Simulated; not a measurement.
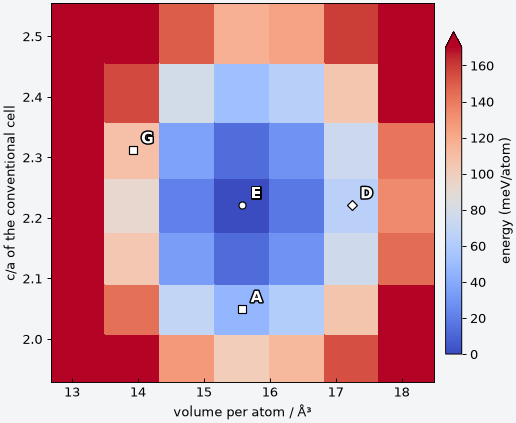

TaAl₃ (I4/mmm, No. 139; 4 atoms in the cell). The energy is mapped over volume and the cell's shape. First axis: volume per atom. Second axis: c/a of the conventional cell. Nothing is relaxed (symmetry fixes all fractional coordinates). Grid: 7 × 7 points. Points are written as (first, second). Energies: meV/atom, counted from the lowest grid point. The calculation used an electronic-structure code, DFT PBEsol, scalar-relativistic, plane waves, PAW. Settings: cutoff 420 eV, k-mesh 16×16×16, gaussian smearing 0.15 eV, no spin polarisation.

In the figure: one coloured cell a grid point, one colour for all values above the top of the scale, lettered points.

Question: Is G the lowest point of the computed grid?

Answer: No. G lies 109 meV/atom above the lowest grid point, which is at (15.58 Å³, 2.221).

Question: Rank the lettered points by energy, lowest first.

Answer: E (0 meV/atom), A (46 meV/atom), D (65 meV/atom), G (109 meV/atom).

Question: What kind of point is each of A, D, E, G: minimum, saddle, maximum or slope?

Answer: A: on a slope; D: on a slope; E: minimum; G: on a slope. (In these two coordinates alone; a stationary point may lie a little off the grid point.)

The run behind this (4 atoms in its input) took 7.5 min of wall time on 2 threads of Arm Neoverse V2. Command: `dft run input.yaml --threads 2 --pin off --max-ram 4096MiB --backend cpu --events-out ev --progress --plain --runs-dir out`. The host was shared, and the program was a development build.
